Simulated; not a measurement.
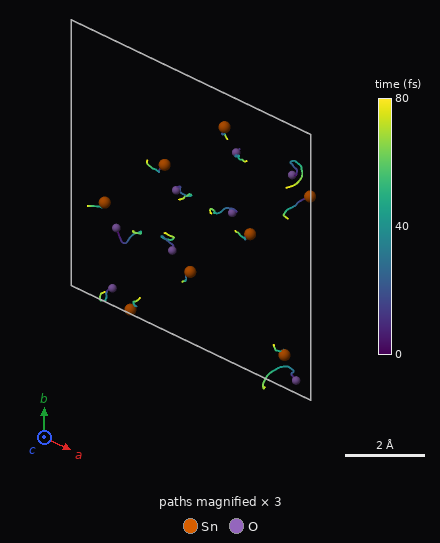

A Born-Oppenheimer molecular dynamics run of a 16-atom cell of SnO (set up in Pmn2_1), 80 fs long. Lines trace each atom's path, coloured by time; spheres stand at the starting positions. The excursions are magnified 3 times. Seen along the c axis in the simulation cell.

The calculation used an electronic-structure code, DFT PBE+D3(BJ), scalar-relativistic, plane waves, PAW. Run with plane-wave cutoff 420 eV; k-point mesh 2 × 2 × 2; Fermi-Dirac smearing 0.0388 eV; volume 1.01 times that of the reference cell; Langevin thermostat and barostat (NPT); set temperature 450 K; time step 2 fs; friction 0.05 per fs; target pressure 2 GPa.

> Describe the motion.

In the second half of the run the atoms are, in the root-mean-square, this far from where they began (common drift taken out): O 0.17 Å, Sn 0.10 Å. The run lasts only 80 fs, too short to tell vibration from diffusion. The mean temperature in the second half is 421 K (standard deviation 66 K). The potential energy in the second half lies on average 34.9 meV per atom above the first frame. The mean pressure there is 1.5 GPa. The volume ends −5.4 % from the start.

Cost: 3 min on 4 threads of Arm Neoverse V1, with other jobs on the host, peak memory 0.94 GiB.
